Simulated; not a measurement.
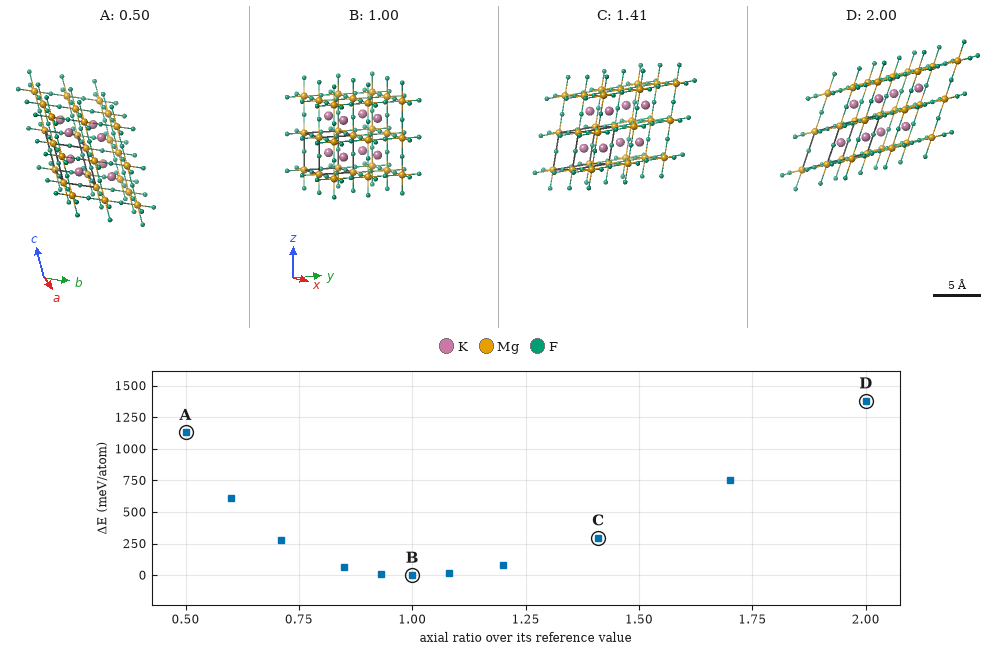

A scan of solid KMgF3 (Pm-3m): the ratio of the cell's length along [111] to its lengths across, counted as 1 for the reference, is changed at fixed volume (a trigonal path), with the atoms kept at their fractional coordinates. x, y and z are the Cartesian axes of the input. The lettered frames are marked on the plot. A ball-and-stick model of the cell of the calculation, repeated 2 × 2 × 2 with one cell outlined, seen slightly off an axis.

These are results of an electronic-structure code, DFT PBEsol, scalar-relativistic, plane waves, PAW, not measurements. Settings: plane-wave cutoff 420 eV; k-point mesh 6 × 6 × 6; occupations gaussian; smearing width 0.05 eV; no spin polarisation. Energies (free energies at the smearing named) are counted from the cell as listed in its source, which wasn't relaxed.

Read off the main features of the energy profile.

Answer. The lowest computed point lies at the relative ratio 1.00 (0 meV/atom). At the ends of the scan the energy is 1130 meV/atom (0.50) and 1380 meV/atom (2.00). The distortion takes the space group from Pm-3m to R-3m. At the relative ratio 2.00 the cell of the drawing goes a 3.986 → 4.474 Å, b 3.986 → 4.474 Å, c 3.986 → 4.474 Å, α 90.0° → 60.0°, β 90.0° → 60.0°, γ 90.0° → 60.0°.

Time and hardware: 11 of the runs behind this (PBEsol single point; inputs of 5 atoms) took 1.9 to 4.7 s of wall time each (median 2.7 s), on one thread of Arm Neoverse V1. Launch command: `dft run input.yaml --threads 1 --pin off --max-ram 2560MiB --backend cpu --events-out ev --progress --plain --runs-dir out`. The hosts were shared, so the times are rough. The program was a development build.
